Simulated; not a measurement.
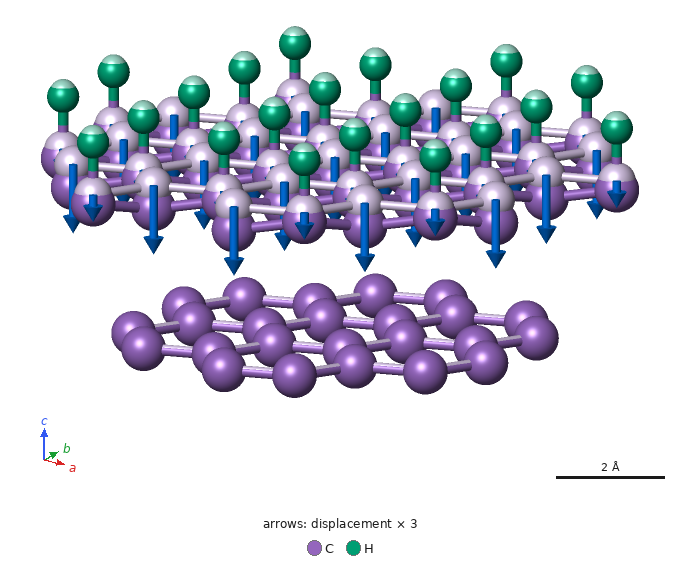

This is a constrained relaxation of a slab of composition HC$_{6}$ (cut from the P6_3/mmc phase). The starting structure is drawn faded, the final one solid; blue arrows show the displacements, magnified 3 times.

The picture is a ball-and-stick view of the atoms within 5.8 Å of the atom that moves most (axes of the 3 × 3 repeat of the cell, outlined in the plane, without the vacuum), seen slightly off an axis.

Case: H put at a top C site. The slab is the (0 0 1) face of C with H on it. 2 atoms are held fixed.

Method: DFT PBE+D3(BJ), scalar-relativistic, plane waves, PAW.

Input file:
```yaml
crystal:
  lattice:
    - [2.4649634496, 0.0, 0.0]
    - [-1.2324817248, 2.1347209667, 0.0]
    - [0.0, 0.0, 25.7405394514]
  atoms:
    - { symbol: C, position: [0.0, 0.0, 0.3302184157] }
    - { symbol: C, position: [0.3333333333, 0.6666666667, 0.3302184096] }
    - { symbol: C, position: [0.0, 0.0, 0.4611507784] }
    - { symbol: C, position: [0.6666666667, 0.3333333333, 0.4611507723] }
    - { symbol: C, position: [0.0, 0.0, 0.5920831411] }
    - { symbol: C, position: [0.3333333333, 0.6666666667, 0.5920831349] }
    - { symbol: H, position: [0.0, 0.0, 0.6340403038] }
basis:
  ecutwfc: 420
kpoints:
  mp_grid: { grid: [12, 12, 1] }
hamiltonian:
  xc: pbe
  dispersion: d3bj
scf:
  occupations: { method: gaussian, width: 0.1 }
output:
  forces: true
  eigenvalues: true
relax:
  adjacent_minimum: "off"
  f_tol: 0.03
  max_steps: 70
  constraints: [{ sites: [0, 1] }]
efield:
  axis: 3
  dipole_correction: true
```

Atoms of which element are displaced furthest, and by how much?

Carbon: up to 0.44 Å, against 0.08 Å for hydrogen.

Describe the change and its energy.

The largest move is that of C6, 0.44 Å along the normal (−c). Largest moves by element: C 0.44 Å, H 0.08 Å. The cell doesn't change. Some distances before and after: C5–H7 1.080 → 1.173 Å, C5–C6 1.423 → 1.448 Å. Among the angles between lasting bonds that change: C6–C5–H7 90.0° → 100.6°, C6–C5–C6 120.0° → 116.7°. The energy falls by 0.589 eV per cell of the calculation in 6 accepted moves (8 points after the start). The largest force component goes from 3.1 to 0.018 eV/Å. The line search rejected the trial step at point 2 of the run, counted from 0. 1 step only repeated the SCF at the same geometry. The run took about 50 core-seconds on a shared host.

Limits of the set-up: the periodic images lie only 2.5 Å apart, so the values are limited by the cell's size.
